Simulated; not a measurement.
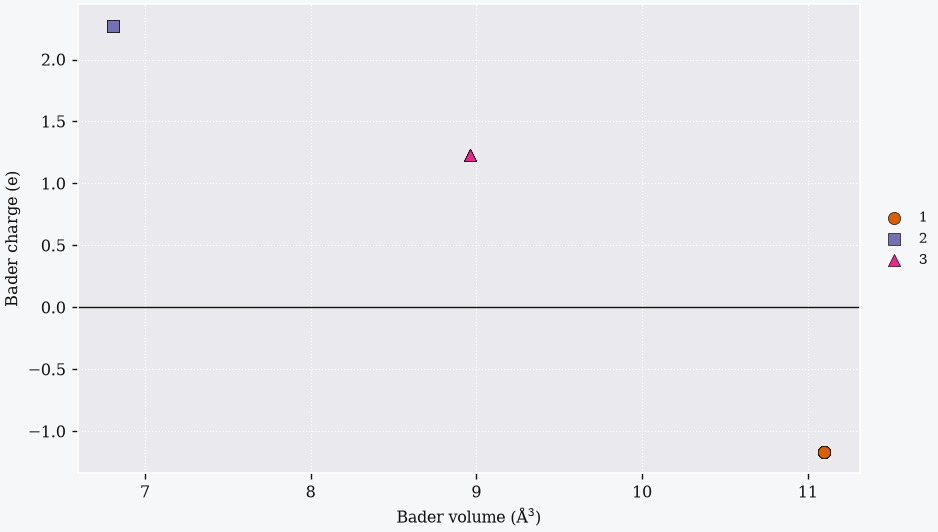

Bader charges of the atoms (positive: electrons lost), against the volumes of their basins.

Calculation on TiNiO3, space group R-3, 20 atoms in the cell.

Method: DFT with PBE, PAW plane waves, U = 2.92 eV, J = 0.45 eV on Ti d, spin-polarised, 4×4×4 k mesh, cold smearing of 0.15 eV.

Which number is which element?

Answer. 1 is O; 2 is Ti; 3 is Ni. The Bader charges are Ti +2.27 e, Ni +1.23 e and O −1.17 e.

The atoms aren't at rest in this cell (largest force 1.2 eV/Å), so the relaxed material can differ. The cell is at 13 GPa in this functional.

The run behind this (20 atoms in its input) took 2.3 min on 4 threads (processor not recorded). The program was a development build.
